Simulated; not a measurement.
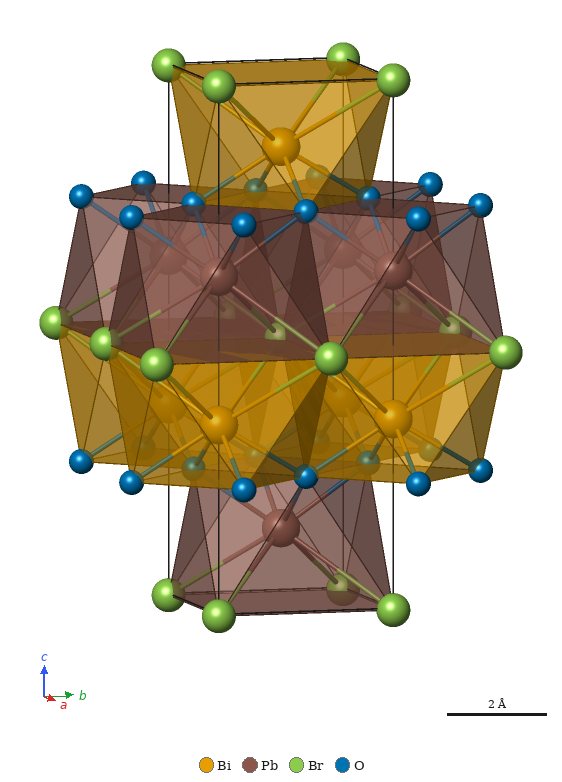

**Figure 1.** The starting structure (polyhedral view of the cell 2 times as large as that of the calculation, set on its symmetry axes, seen slightly off an axis; polyhedra are completed across the faces of the cell).

BiPbBrO2: geometry relaxation

BiPbBrO2 (5 atoms in the cell), computed with DFT r2SCAN+D3(BJ), scalar-relativistic, plane waves, PAW, no spin polarisation.

The structure derives from a Materials Project entry.

**Log**
```
Warning: the engine holds no damping parameters fitted to this dispersion correction and functional, so the run takes those fitted to r2scan beside the three-body term, which d3bj leaves out (hamiltonian.dispersion, under Limitations)
basis.fft_grid_basis auto: the FFT boxes are laid along the combinations [[1, 0, 1], [0, 1, 1], [0, 0, 1]] of the cell's own vectors, 3.670, 3.670 and 5.987 Å long. The dense box has 27×27×45 points. Along the cell's own vectors, as sized, it would have 45×45×45, 2.78 times as many. Of the 8 symmetry operations that the crystal satisfies within crystal.symmetry.tolerance (time reversal apart; of a slab, those that keep its plane) the dense box along the cell's own vectors carries 8, and the one as laid loses 6 of those. basis.fft_grid_basis: typed keeps the cell's own vectors: state it where this run's energies or levels are differenced outside the engine with another run's, or held beside a run that keeps those vectors.
Engine: dft, x86_64-unknown-linux-gnu
Pseudopotentials: kind: paw
Pseudopotential: Bi, paw, valence charge 15, recommended cutoff 500 eV (meta_gga), Bi.paw
Pseudopotential: Pb, paw, valence charge 14, recommended cutoff 500 eV (meta_gga), Pb.paw
Pseudopotential: Br, paw, valence charge 7, recommended cutoff 500 eV (meta_gga), Br.paw
Pseudopotential: O, paw, valence charge 6, recommended cutoff 500 eV (meta_gga), O.paw
Functional definition: r2SCAN
  parameter k0 = 0.174
  parameter k1 = 0.065
  parameter a1 = 4.9479
  exchange = r2scan_x(k0 = k0, k1 = k1, a1 = a1)
  correlation = r2scan_c
Crystal: 5 atoms, lattice volume = 72.665 Å³
Basis set: ecut = 500 eV, 1855 PW (Γ), FFT grids on a1+a3, a2+a3, a3, exchange–correlation on 108×108×180 points (64 copies of the dense FFT grid, shifted against one another)
Bands: 29, of which v1, the nominal top of the filled ones, is band 24 counted from 1 (23 counted from 0)
Symmetry: 8 space group operations
Space group: I4mm (ITA 107), of the structure as read, at distance tolerance 4.2e-5 Å
k-points: 59 of 512 (time reversal used)
Non-local potential: Bi, projectors of the file, l = 0: 2, l = 1: 2, l = 2: 2, l = 3: 2
Non-local potential: Pb, projectors of the file, l = 0: 2, l = 1: 2, l = 2: 2, l = 3: 2
Non-local potential: Br, projectors of the file, l = 0: 2, l = 1: 2, l = 2: 2
Non-local potential: O, projectors of the file, l = 0: 2, l = 1: 2, l = 2: 1
PAW form: soft (Blöchl's): semilocal exchange-correlation on the pseudo side does not see the compensation charge
PAW frozen core: Bi, regenerated for the run's functional (the file was generated under x = pbe(κ = 0.804, μ = 0.2195149727645171), c = pbe(β = 0.06672455060314922))
PAW frozen core: Pb, regenerated for the run's functional (the file was generated under x = pbe(κ = 0.804, μ = 0.2195149727645171), c = pbe(β = 0.06672455060314922))
PAW frozen core: Br, regenerated for the run's functional (the file was generated under x = pbe(κ = 0.804, μ = 0.2195149727645171), c = pbe(β = 0.06672455060314922))
PAW frozen core: O, regenerated for the run's functional (the file was generated under x = pbe(κ = 0.804, μ = 0.2195149727645171), c = pbe(β = 0.06672455060314922))
PAW one-centre angular grid: Bi, 590 points (default); XC on 160 Gauss nodes
PAW one-centre angular grid: Pb, 590 points (default); XC on 160 Gauss nodes
PAW one-centre angular grid: Br, 302 points (default); XC on 160 Gauss nodes
PAW one-centre angular grid: O, 302 points (default); XC on 160 Gauss nodes
Initial density: superposition of atomic densities (neutral atoms: chi_scale 0, normalization atom), corrected by the library's trained network
Initial wavefunctions: pseudopotential atomic-orbital guess
Functional: x = r2scan, c = r2scan; τ floored in thin density (d = 2e-4 eV/Å³)
SCF iter   1: F=—  HF=-28261.209417 eV  |F-HF|=—  |Δ(HF+E_count)|=         —  Δρ=1.01e-2  dr2=8.19e-2  dr2_τ=1.95e-1  ethr=1.77e-3  ⟨swp⟩=8.0  Hψ=8775  notcnv=0
preconditioner: auto → Resta (q_TF=auto, 2.546 Å⁻¹)  ε∞=3.6  [insulator: Δε(μ)=1.906 eV  Ē_g=18.540 eV  σ=0.100 eV  W_gap=1.00  n_scr=24 (ndim 8)  ℏωp=30.2 eV  f_vac=0.000  D(μ)=0.00/eV (n_scr^D=0)  ε∞_Penn≈3.6]
SCF iter   2: F=—  HF=-28261.378680 eV  |F-HF|=—  |Δ(HF+E_count)|=   1.69e-1  Δρ=5.72e-3  dr2=1.88e-2  dr2_τ=1.20e-3  ethr=1.71e-4  ⟨swp⟩=2.1  Hψ=3547  notcnv=0  defer=59
SCF iter   3: F=—  HF=-28261.378366 eV  |F-HF|=—  |Δ(HF+E_count)|=   3.13e-4  Δρ=1.20e-3  dr2=7.47e-4  dr2_τ=1.31e-4  ethr=3.91e-5  ⟨swp⟩=2.0  Hψ=2377  notcnv=0  defer=59
SCF iter   4: F=—  HF=-28261.378628 eV  |F-HF|=—  |Δ(HF+E_count)|=   2.62e-4  Δρ=2.94e-4  dr2=3.94e-5  dr2_τ=3.02e-6  ethr=1.56e-6  ⟨swp⟩=2.4  Hψ=3286  notcnv=0  defer=59
SCF iter   5: F=—  HF=-28261.378658 eV  |F-HF|=—  |Δ(HF+E_count)|=   3.02e-5  Δρ=4.75e-5  dr2=1.73e-6  dr2_τ=1.61e-7  ethr=8.22e-8  ⟨swp⟩=2.0  Hψ=2870  notcnv=0  defer=59
SCF iter   6: F=—  HF=-28261.378658 eV  |F-HF|=—  |Δ(HF+E_count)|=   3.84e-7  Δρ=1.33e-5  dr2=1.29e-7  dr2_τ=9.34e-9  ethr=3.60e-9  ⟨swp⟩=2.9  Hψ=3505  notcnv=0  defer=59
SCF iter   7: F=-28261.378658 eV  HF=-28261.378658 eV  |F-HF|=1.78e-8  |Δ(HF+E_count)|=   2.77e-8  Δρ=6.52e-6  dr2=2.60e-8  dr2_τ=3.05e-9  ethr=2.08e-10  ⟨swp⟩=12.2  Hψ=9576  notcnv=0
SCF 1 converged in 7 iterations: F = -28261.378658 eV  dr2 = 2.60e-8
  greatest PAW one-centre occupation: 0.991 electrons in one spin orbital (limit 2), on the Bi atom at site 0 (counted from 0), in its partial waves of l = 2
relax step   1: F+E_penalty+E_count = -28261.37865841 eV  Δ(F+E_penalty+E_count) = +0.000e0 eV  max|allowed force component| = 2.087e-2 eV/Å  Δτ_max = 0.0000 Å  P = +42.832 GPa  Ω = 72.665 Å³  (7 SCF iters, dr2 threshold 1.00e-7 eV, accepted)
Initial density: handed on by an earlier stage of this run
Initial wavefunctions: pseudopotential atomic-orbital guess (no wavefunctions were taken with the density)
iter 1 solved again at ethr=1.15e-7 eV; its pass at ethr=3.10e-3 eV (dr2=5.50e-5 eV) is discarded
SCF iter   1: F=—  HF=-28261.378656 eV  |F-HF|=—  |Δ(HF+E_count)|=         —  Δρ=6.27e-6  dr2=2.38e-8  dr2_τ=2.91e-9  ethr=1.15e-7  ⟨swp⟩=5.0  Hψ=15062  notcnv=0
preconditioner: auto → Resta (q_TF=auto, 2.546 Å⁻¹)  ε∞=3.7  [insulator: Δε(μ)=1.938 eV  Ē_g=18.509 eV  σ=0.100 eV  W_gap=1.00  n_scr=24 (ndim 8)  ℏωp=30.2 eV  f_vac=0.000  D(μ)=0.00/eV (n_scr^D=0)  ε∞_Penn≈3.7]
SCF iter   2: F=—  HF=-28261.378658 eV  |F-HF|=—  |Δ(HF+E_count)|=   2.17e-6  Δρ=1.63e-6  dr2=2.10e-9  dr2_τ=6.94e-10  ethr=7.70e-12  ⟨swp⟩=7.9  Hψ=12520  notcnv=0
SCF iter   3: F=-28261.378658 eV  HF=-28261.378658 eV  |F-HF|=2.58e-10  |Δ(HF+E_count)|=  3.57e-10  Δρ=1.01e-6  dr2=8.66e-10  dr2_τ=2.45e-11  ethr=4.37e-12  ⟨swp⟩=3.9  Hψ=5821  notcnv=0
SCF 2 converged in 3 iterations: F = -28261.378658 eV  dr2 = 8.66e-10
relax step   2: F+E_penalty+E_count = -28261.37865843 eV  Δ(F+E_penalty+E_count) = -1.409e-8 eV  max|allowed force component| = 2.086e-2 eV/Å  Δτ_max = 0.0000 Å  P = +42.833 GPa  Ω = 72.665 Å³  stress off target by 1.75e-1 GPa  SCF on the basis re-selected at this cell (its energy is not comparable with the rows above)  (3 SCF iters)
```

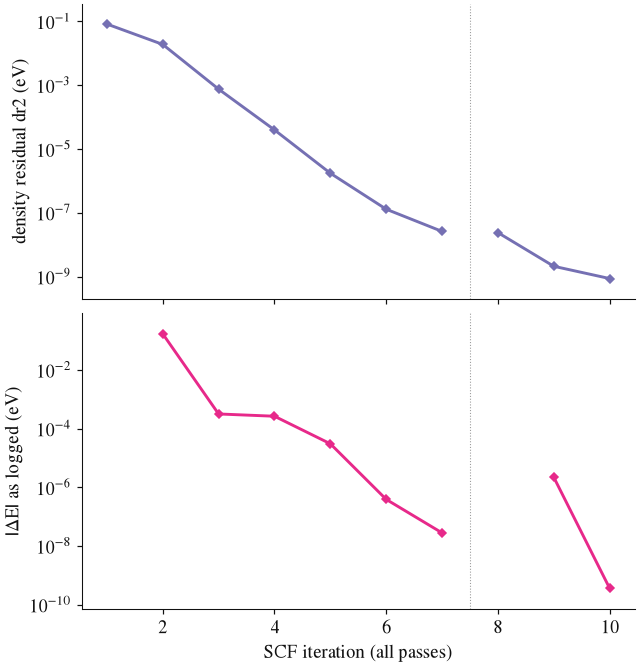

**Figure 2.** Convergence of the self-consistent field: density residual dr2 and size of the energy change against the SCF iteration. The dotted lines part the SCF passes of the relaxation: geometry steps, rejected trials and re-solves on a re-selected basis. The passes take 7 and 3 iterations.

```
basis re-selected at this cell: Δ(F+E_penalty+E_count) = -1.409e-8 eV, ΔP = +0.000 GPa vs the last step (what re-selecting the basis moved, of the pressure what is left beyond the Pulay correction that the steps carried, after the strain that the cell walked since its last selection, with what the two solves' SCF thresholds leave and, on support functions, any second-order correction that the steps lacked; it is no measure of the basis error at this ecutwfc). This SCF's stress stands 1.75e-1 GPa from its target on what of the cell is left free (relax.cell.stress_tol is 4.30e-1 GPa) and its largest allowed force component is 2.09e-2 eV/Å (relax.f_tol is 5.00e-2 eV/Å): within both
SCF converged after 3 iterations
Free energy (F): -28261.378658 eV
Harris-Foulkes:  -28261.378658 eV  (|F-HF|=2.58e-10)
Internal energy: -28261.378658 eV  (E = F + TS)
E sigma→0 (E₀):  -28261.378658 eV
Fermi energy:    14.985505 eV
--- Per-component energies (eV) ---
  E_band       = 54.021763
  E_kinetic    = 1103.782490
  E_local      = -2998.752853  (includes V_loc(G=0)·N_el)
  E_nonlocal   = 1087.490606
  E_hartree    = 1094.442032
  E_xc         = -758.417812
  E_vxc        = -641.367544  (∫ρ·V_xc dr)
  E_paw        = -23714.609393  (= ΣΔE_a)
  E_vpaw       = -725.575287  (= ΣTr[D̂ρ^β])
  E_aug_tail   = 0.001713  (compensation charges beyond the density's cutoff)
  E_vtau       = 39.558702  (kinetic-family band-sum trace: ∫τ·v_τ [+ j·A + Jᵃ·Aᵃ] dr)
  E_ewald      = -4076.012158
  E_disp       = -0.922258  (pairwise vdW)
  E_core_change = 1.618974  (= ΣΔE_core)
  E_smearing   = -0.000000  (= −TS)
  E_closure    = 0.000000  (closes the sum)
  Σ components = -28261.378658   (vs F -28261.378658, Δ=0.00e0)
--- Forces (eV/Å), atoms counted from 1 ---
  atom   1  Bi     0.00000000    -0.00000000    -0.01688225
  atom   2  Pb    -0.00000000    -0.00000000     0.02085764
  atom   3  Br     0.00000000     0.00000000     0.00544124
  atom   4  O     -0.00000000     0.00000000    -0.00471065
  atom   5  O      0.00000000     0.00000000    -0.00471065
  max |Σ_I F_I| component: 4.67e-6 eV/Å
--- Stress (GPa, compression-positive) ---
       42.836261       0.000000      -0.000000
        0.000000      42.836261       0.000000
       -0.000000      -0.000000      42.825325
  P = ⅓ Tr σ = 42.8326 GPa (428.326 kbar)
--- Band table (eV; the first three rows and the last of 59) ---
  k-point 0: bands = ["-9.9535", "-9.5064", "-9.4938", "-9.4938", "-9.3792", "-7.7850", "-4.9804", "-2.9241", "-2.5614", "-2.5462", "-2.5462", "-2.3583", "-1.7614", "3.4687", "7.3594", "7.8704", "7.8704", "10.1148", "10.1148", "10.9066", "11.0468", "11.4457", "11.4457", "13.7991", "15.9510", "19.5481", "20.5634", "20.5634", "21.1769"]
  k-point 1: bands = ["-9.9208", "-9.5866", "-9.5016", "-9.4716", "-9.3914", "-7.5205", "-5.0990", "-3.0174", "-2.5652", "-2.5344", "-2.3920", "-2.2246", "-1.7574", "3.5041", "6.2353", "7.3892", "8.3038", "9.3545", "10.1646", "11.1624", "11.1652", "11.5867", "11.6441", "14.0129", "16.8944", "18.8903", "20.0882", "20.4497", "20.5714"]
  k-point 2: bands = ["-9.8560", "-9.7126", "-9.4980", "-9.4445", "-9.4249", "-6.8663", "-5.3989", "-2.9933", "-2.5401", "-2.4902", "-2.4139", "-1.7885", "-1.7603", "3.1901", "5.4112", "6.8000", "7.9757", "8.3042", "9.7004", "11.0256", "11.3475", "11.8437", "12.5093", "13.8861", "16.8610", "18.6506", "19.3285", "21.5664", "21.7381"]
  k-point 58: bands = ["-9.9548", "-9.5128", "-9.4952", "-9.4952", "-9.3791", "-7.6967", "-4.9752", "-3.2727", "-2.5317", "-2.5317", "-2.5006", "-2.3585", "-1.7644", "4.0159", "7.0238", "7.4490", "7.4490", "10.8751", "10.8751", "11.0680", "11.4609", "11.4609", "11.4901", "13.0369", "16.7933", "18.7515", "18.7515", "19.1787", "20.3870"]
--- Relaxed structure (1 steps of the walk, 1 accepted, 1 SCFs on fresh bases) ---
  F+E_penalty+E_count = -28261.37865843 eV   max|allowed force component| = 2.086e-2 eV/Å   (the final SCF, on the basis selected at the relaxed cell)
  cell:  # Å, volume = 72.6652 Å³
    - [-1.8349736392, 1.8349736392, 5.395189926]
    - [1.8349736392, -1.8349736392, 5.395189926]
    - [1.8349736392, 1.8349736392, -5.395189926]
  atoms:
    - { symbol: Bi, position: [0.3572403242, 0.3572403242, 0.0] }
    - { symbol: Pb, position: [0.6371945614, 0.6371945614, 0.0] }
    - { symbol: Br, position: [0.9964975508, 0.9964975508, 0.0] }
    - { symbol: O, position: [0.7545332818, 0.2545332818, 0.5] }
    - { symbol: O, position: [0.2545332818, 0.7545332818, 0.5] }
```

**Trajectory as extended XYZ (Å, eV, eV/Å), 2 frames, from step=1 to step=2**
```
5
Lattice="-1.8350 1.8350 5.3952 1.8350 -1.8350 5.3952 1.8350 1.8350 -5.3952" Properties=species:S:1:pos:R:3:forces:R:3 step=1 energy=-28261.37866 pressure_GPa=42.83
Bi    0.0000    0.0000    3.8548    0.0000   0.0000  -0.0169
Pb    0.0000    0.0000    6.8756    0.0000   0.0000   0.0209
Br    0.0000    0.0000   10.7526    0.0000   0.0000   0.0054
O     0.0000    1.8350    2.7465    0.0000   0.0000  -0.0047
O     1.8350    0.0000    2.7465    0.0000   0.0000  -0.0047
5
Lattice="-1.8350 1.8350 5.3952 1.8350 -1.8350 5.3952 1.8350 1.8350 -5.3952" Properties=species:S:1:pos:R:3:forces:R:3 step=2 energy=-28261.37866 pressure_GPa=42.83
Bi    0.0000    0.0000    3.8548    0.0000   0.0000  -0.0169
Pb    0.0000    0.0000    6.8756    0.0000   0.0000   0.0209
Br    0.0000    0.0000   10.7526    0.0000   0.0000   0.0054
O     0.0000    1.8350    2.7465    0.0000   0.0000  -0.0047
O     1.8350    0.0000    2.7465    0.0000   0.0000  -0.0047
```

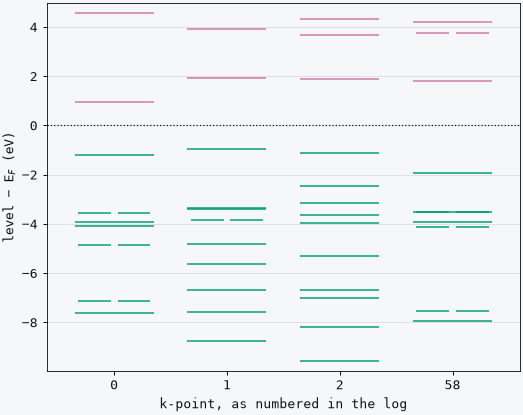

**Figure 3.** Kohn–Sham levels near the Fermi level (dotted) at the few k-points that the log prints; levels within 0.02 eV of each other stand side by side. Among these points the highest filled and lowest empty levels are 1.94 eV apart, which is the gap on the mesh.

The run was set up as follows.

**Input**
```yaml
crystal:
  lattice:
    - [-1.8349736392, 1.8349736392, 5.395189926]
    - [1.8349736392, -1.8349736392, 5.395189926]
    - [1.8349736392, 1.8349736392, -5.395189926]
  atoms:
    - { symbol: Bi, position: [0.3572403242, 0.3572403242, 0.0] }
    - { symbol: Pb, position: [0.6371945614, 0.6371945614, 0.0] }
    - { symbol: Br, position: [0.9964975508, 0.9964975508, 0.0] }
    - { symbol: O, position: [0.7545332818, 0.2545332818, 0.5] }
    - { symbol: O, position: [0.2545332818, 0.7545332818, 0.5] }
basis:
  ecutwfc: 500
kpoints:
  mp_grid: { grid: [8, 8, 8] }
hamiltonian:
  xc: r2scan
  dispersion: d3bj
scf:
  occupations: { method: gaussian, width: 0.1 }
output:
  forces: true
  stress: true
  eigenvalues: true
relax:
  adjacent_minimum: "off"
  f_tol: 0.05
  max_steps: 60
  cell: { stress_tol: 0.43, p_target: 43.0 }
```

Command:
```bash
dft run input.yaml --threads 8 --pin off --max-ram 22528MiB --backend cpu --events-out ev --progress --plain --runs-dir out
```

**Key numbers**

| quantity | value |
| --- | --- |
| outcome | converged |
| space group (tolerance 0.01 Å) | I4mm (107) |
| electrons treated | 48 |
| free energy | −28261.3787 eV |
| Fermi energy | 14.986 eV |
| gap on the k-point mesh | 1.94 eV |
| pressure | 42.83 GPa |
| final volume | 72.67 Å³ |
| largest force (length of the vector) at the end | 0.021 eV/Å |
| final cell | a = 5.987 Å, b = 5.987 Å, c = 5.987 Å, α = 144.30°, β = 144.30°, γ = 51.37° |
| hardware | 8 threads of Intel Xeon @ 2.50GHz (Skylake/Cascade Lake), 64 GiB of memory available, shared host |
| wall time | 8.1 s (CPU time 57 s) |
| peak memory | 0.71 GiB |

**Notes**

Notes on the run: the dispersion correction has no parameters fitted for this combination and takes those fitted for r2SCAN with other terms. Spin–orbit coupling is left out, which matters for Bi and Pb. The cell was relaxed to the target pressure of the input; what is minimised is then the enthalpy E + pV.
